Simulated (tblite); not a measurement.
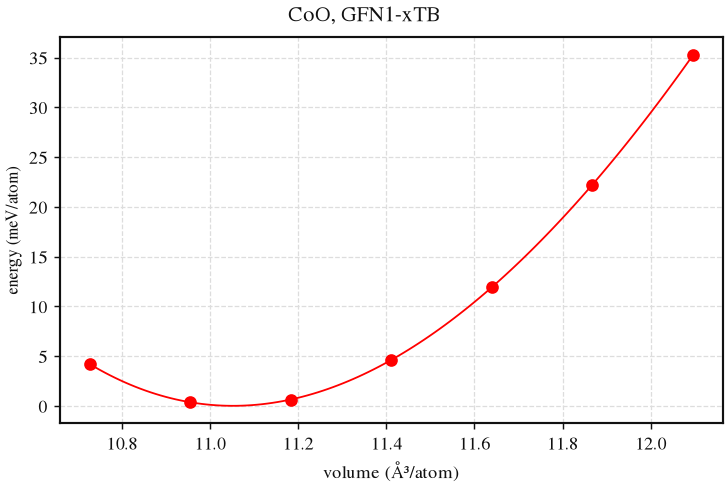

Plotted: energy against volume for CoO, space group R3m (No. 160).

Cell as given: a = 3.164 Å, b = 3.164 Å, c = 3.164 Å, α = 60.85°, β = 60.85°, γ = 60.85°; 2 atoms.

Calculation (tblite 0.8.0): tight-binding or semiempirical theory, collinear spins; energies at scaled volumes of the given cell, shape and fractions fixed, counted from the fit's minimum, third-order Birch-Murnaghan fit. Level: GFN1-xTB, collinear spin.

| setting | value |
| --- | --- |
| k mesh | 1×1×1 |
| occupations | Fermi–Dirac |
| smearing width | 0.05 eV |
| potentials | the method's own minimal valence basis |
| fixed cell moment | 2.037 μB |
| program settings | supercell 3,3,3 |

Q: What equilibrium volume and bulk modulus follow from the curve?

A: A third-order Birch–Murnaghan fit gives V0 = 11.05 Å³/atom, B0 = 134 GPa and B′ = 4.1.

Caveats: gamma point supercell; the atomic fractions, and in a volume scan the shape, are frozen while scaling, which makes layered, chain and framework solids too stiff.

Timing: 8 timed runs behind this took 2.8 to 20 s of wall time each (median 2.8 s), on one thread of Arm Neoverse V2. The hosts were shared, so the times are rough.
